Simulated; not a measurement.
# SnO$_{2}$: what the fields show

```
Sn O
1.0
     5.14396    0.00000    0.00000
     0.00000    5.14396    0.00000
     0.00000    0.00000    5.14396
Sn O
4 8
Cartesian
  0.0000 0.0000 0.0000
  2.5720 2.5720 0.0000
  2.5720 0.0000 2.5720
  0.0000 2.5720 2.5720
  1.2860 1.2860 1.2860
  3.8580 3.8580 1.2860
  3.8580 1.2860 3.8580
  1.2860 3.8580 3.8580
  3.8580 1.2860 1.2860
  1.2860 3.8580 1.2860
  1.2860 1.2860 3.8580
  3.8580 3.8580 3.8580
```

Space group Fm-3m; a cell that goes back to a database of computed crystals (as listed there, or changed since), not necessarily the ambient phase.

All numbers below come from DFT PBE, scalar-relativistic, plane waves, PAW.

Core electrons are frozen (PAW), and the valence fields are smoothed inside the atomic spheres.

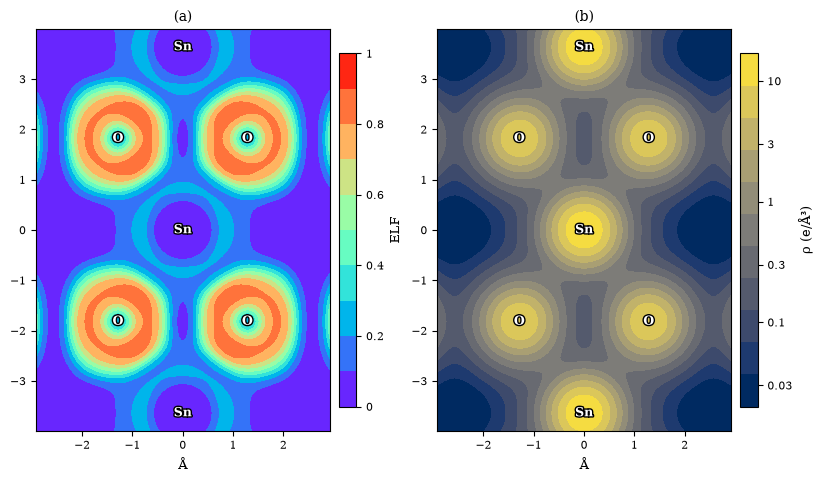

Figure 1. (a) ELF; (b) valence charge density (pseudo) on the (011) plane of the conventional cell.

Question: Read the bonding off the picture.

Answer:
- The section cuts through Sn and O sites.
- Sn–O (2.23 Å): ρ at the midpoint is about 0.47 e/Å³; the ELF peaks at about 0.85 in the valence shell of O, 0.6 Å from its nucleus, and is about 0.25 at the midpoint; no shared electron pair shows on this line.
- Between the atoms the lowest density in this plane is 0.02 e/Å³.

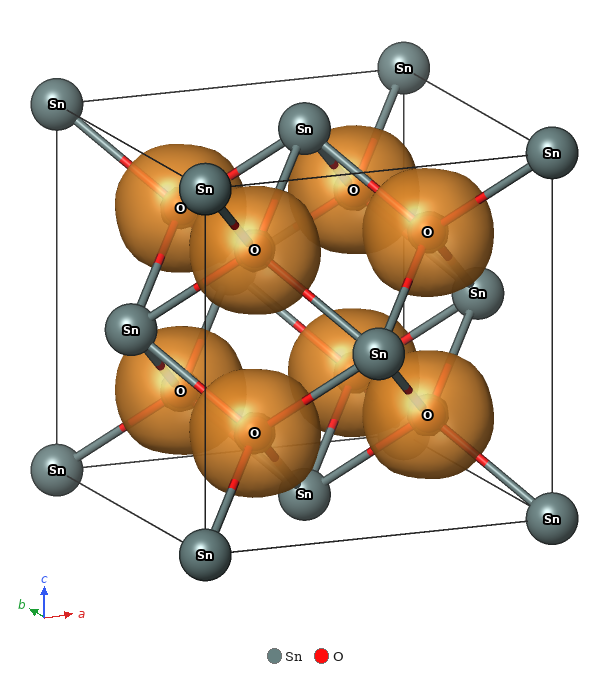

Figure 2. Isosurface of the ELF at 0.6 (orange), seen slightly off an axis. Only the valence region is drawn (cores and ρ < 0.01 e/Å³ removed). Sticks mark near contacts.

Question: Where are the electrons localised?

Answer: At this value the surface marks out eight regions wrapped around O (the valence shell of each), counted in one cell of 12 atoms. Regions shared between cells count once.

Question: Does the calculation make it a metal, or give it a gap?

Answer: It is gapless in this calculation (a metal or semimetal).

Cost: the PBE cell relaxation behind this (3 atoms in its input) took 6.3 s of wall time on one thread of Intel Xeon Platinum 8488C (Sapphire Rapids), with a peak memory of 0.42 GiB. Command: `dft run input.yaml --threads 1 --pin off --max-ram 2560MiB --backend cpu --events-out ev --progress --plain --runs-dir out`. The host was shared with other jobs. The program was a development build.
